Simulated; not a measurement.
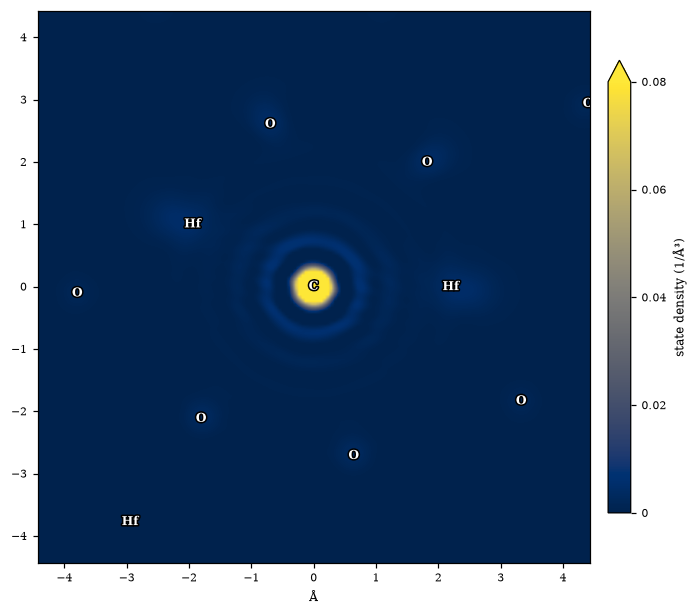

The picture shows: C on an oxygen site in HfO2 (48-site supercell, relaxed). Density of the Kohn–Sham states between +0.81 and +1.02 eV from the Fermi level (set midway between the highest filled and lowest empty level), scaled to one electron: a map on a plane through the defect site (centre) and two of its neighbours; periodic copies of the defect may show near the edges.

Host space group P2_12_12; k mesh 2×2×2, Gaussian smearing of 0.05 eV; spin-polarised. The host cell comes from a database of computed structures, not from a measurement. Periodic copies of the defect are only 8.7 Å apart, so its states may overlap. The defect started at one place with small seeded moments; other sites and spin states weren't tried.

All numbers below come from DFT PBE, scalar-relativistic, plane waves, PAW.

In a PAW calculation such maps are meaningful between the atoms, not at the nuclei.

Q: Describe this state.

A: The state is localised: about 80 % of it stands above the even share that like atoms far from the site hold, and about 65 % lies on the five atoms within 2.4 Å of the site, out of 48. The largest shares are on the C atom at the site (55 %). Shares are sums over atomic cells sized by the Bader volumes. Projected on a minimal set of atomic orbitals, a measure other than the cells, its character is C 2p (55 %), Hf 5d (20 %) and O 2p (20 %). The window holds 1 spin-orbital, empty, all of one spin. The perfect supercell's gap on this k mesh is 3.9 eV (semilocal functionals narrow gaps, and a coarse mesh can miss the band edges).

Run times: 9.9 min (state densities), 40 s (perfect supercell) and 7.4 min (neutral defect), on 4 threads of Arm Neoverse N1, on a shared host.
